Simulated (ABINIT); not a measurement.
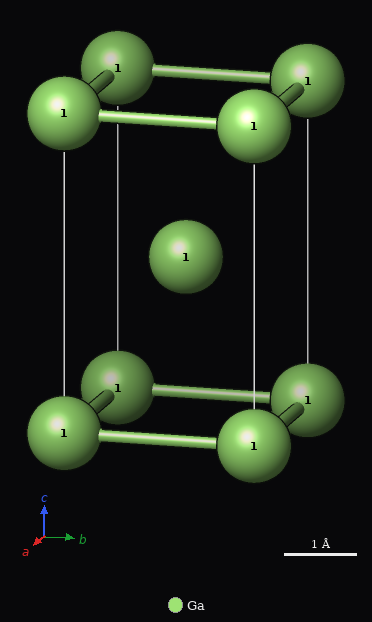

Figure 1. The starting structure (ball-and-stick view of the cell 2 times as large as that of the calculation, set on its symmetry axes, seen slightly off an axis; atoms are numbered from 1 in the order of the input). An atom can appear more than once, as a periodic image.

**Run report: Ga, geometry relaxation**

The run: geometry relaxation of Ga (1 atom in the cell). Method and program: Kohn-Sham DFT of a periodic cell, PBE with D3(BJ), JTH PAW PBE v2.0, no spin polarisation (ABINIT 10.8.3).

The structure derives from a Materials Project entry. The input holds or restrains some coordinates.

### Output
```
Step          Energy          fmax
BFGS:    0    -2152.091983        0.071837
BFGS:    1    -2152.092031        0.053477
BFGS:    2    -2152.092219        0.022705
BFGS:    3    -2152.092235        0.023053
BFGS:    4    -2152.092251        0.015957
converged True
cell (A) [[-1.39246, 1.39246, 2.30559], [1.39246, -1.39246, 2.30559], [1.39246, 1.39246, -2.30559]]
energy -2152.092251 eV
forces (eV/A)
[[0. 0. 0.]]
stress (GPa, Voigt, tension positive) [0.0609 0.0609 0.143  0.     0.     0.    ]
```

### Trajectory as extended XYZ (Å, eV, eV/Å), 5 frames, from step=0 to step=4
```
1
Lattice="-1.3844 1.3844 2.3112 1.3844 -1.3844 2.3112 1.3844 1.3844 -2.3112" Properties=species:S:1:pos:R:3:forces:R:3 step=0 energy=-2152.09198
Ga    0.0000    0.0000    0.0000    0.0000   0.0000   0.0000
1
Lattice="-1.3858 1.3858 2.3119 1.3858 -1.3858 2.3119 1.3858 1.3858 -2.3119" Properties=species:S:1:pos:R:3:forces:R:3 step=1 energy=-2152.09203
Ga    0.0000    0.0000    0.0000    0.0000   0.0000   0.0000
1
Lattice="-1.3899 1.3899 2.3130 1.3899 -1.3899 2.3130 1.3899 1.3899 -2.3130" Properties=species:S:1:pos:R:3:forces:R:3 step=2 energy=-2152.09222
Ga    0.0000    0.0000    0.0000    0.0000   0.0000   0.0000
1
Lattice="-1.3903 1.3903 2.3123 1.3903 -1.3903 2.3123 1.3903 1.3903 -2.3123" Properties=species:S:1:pos:R:3:forces:R:3 step=3 energy=-2152.09224
Ga    0.0000    0.0000    0.0000    0.0000   0.0000   0.0000
1
Lattice="-1.3925 1.3925 2.3056 1.3925 -1.3925 2.3056 1.3925 1.3925 -2.3056" Properties=species:S:1:pos:R:3:forces:R:3 step=4 energy=-2152.09225
Ga    0.0000    0.0000    0.0000    0.0000   0.0000   0.0000
```

The run was set up as follows.

### Input
```python
import json, os
import numpy as np
from ase.constraints import FixSymmetry
from ase.optimize import BFGS
from ase.filters import FrechetCellFilter
from ase.units import GPa
from ase.calculators.mixing import SumCalculator
from dftd3.ase import DFTD3
from ase.calculators.abinit import Abinit, AbinitProfile
from ase import Atoms

atoms = Atoms(['Ga'],
              cell=[[-1.3843987196, 1.3843987196, 2.3112238365], [1.3843987196, -1.3843987196, 2.3112238365], [1.3843987196, 1.3843987196, -2.3112238365]],
              scaled_positions=[[0.0, 0.0, 0.0]],
              pbc=True)

profile = AbinitProfile(command='abinit', pp_paths=[os.path.abspath('pseudos')])
params = dict(
    pps='pawxml', xc='PBE',
    chksymtnons=0,
    tolsym=1e-05,
    ecut=462.5936,
    pawecutdg=925.1871,
    pawxcdev=0,
    kptopt=1,
    ngkpt=[13, 13, 13],
    nshiftk=1,
    shiftk=[0.0, 0.0, 0.0],
    ixc=11,
    nband=11,
    occopt=3,
    tsmear=0.05,
    nstep=100,
    tolvrs=1e-09,
    prtwf=0,
    prtden=0,
    ecutsm=0.5,
)

atoms.calc = SumCalculator([Abinit(profile=profile, directory='run', **params), DFTD3(method='pbe', damping='d3bj')])
atoms.set_constraint(FixSymmetry(atoms, symprec=1e-4))
opt = BFGS(FrechetCellFilter(atoms), trajectory='opt.traj')
converged = opt.run(fmax=0.02, steps=30)
print('converged', converged)
print('cell (A)', np.round(atoms.cell[:], 5).tolist())
energy = atoms.get_potential_energy()
forces = atoms.get_forces()
stress = atoms.get_stress()
print(f'energy {energy:.6f} eV')
print('forces (eV/A)')
print(np.round(forces, 5))
print('stress (GPa, Voigt, tension positive)', np.round(stress / GPa, 4))
json.dump(dict(energy=energy, forces=forces.tolist(), stress=stress.tolist(), cell=atoms.cell.tolist(), frac=atoms.get_scaled_positions(wrap=False).tolist()), open('results.json', 'w'))
```

### File abinit.in
```
chksymtnons 0
ecut 462.5936 eV
ecutsm 0.5
ixc 11
kptopt 1
natom 1
nband 11
ngkpt
13 13 13
nshiftk 1
nsppol 1
nstep 100
occopt 3
pawecutdg 925.1871 eV
pawxcdev 0
prtden 0
prtwf 0
shiftk
0.0 0.0 0.0
tolsym 1e-05
tolvrs 1e-09
tsmear 0.05 eV
#Definition of the unit cell
acell
1.00000000000000 1.00000000000000 1.00000000000000 Angstrom
rprim
-1.39246048129441 1.39246048129441 2.30559076842192
1.39246048129441 -1.39246048129441 2.30559076842192
1.39246048129441 1.39246048129441 -2.30559076842192
chkprim 0 # Allow non-primitive cells
#Definition of the atom types
ntypat 1
znucl 31
#Enumerate different atomic species
typat
 1
pseudos "./pseudos/Ga.GGA_PBE-JTH.xml"
#Definition of the atoms
xcart
0.00000000000000 0.00000000000000 0.00000000000000
chkexit 1 # abinit.exit file in the running directory terminates after the current SCF
```

Launch command:
```bash
python run.py
```

### Key numbers

| quantity | value |
| --- | --- |
| outcome | converged under the restraints of the input |
| space group (tolerance 0.01 Å) | I4/mmm (139) |
| electrons treated | 13 |
| free energy | −2152.0924 eV |
| dispersion energy | −0.3208 eV |
| gap on the k-point mesh | none (metallic) |
| pressure | −0.09 GPa |
| final volume | 17.88 Å³ |
| largest force (length of the vector) at the end, held atoms and coordinates included | under 0.001 eV/Å |
| final cell | a = 3.032 Å, b = 3.032 Å, c = 3.032 Å, α = 125.32°, β = 125.32°, γ = 81.00° |
| hardware | 1 thread of Arm Neoverse V1, 24 GiB of memory available, shared host |
| wall time | 2.1 min |
| peak memory | 0.11 GiB |
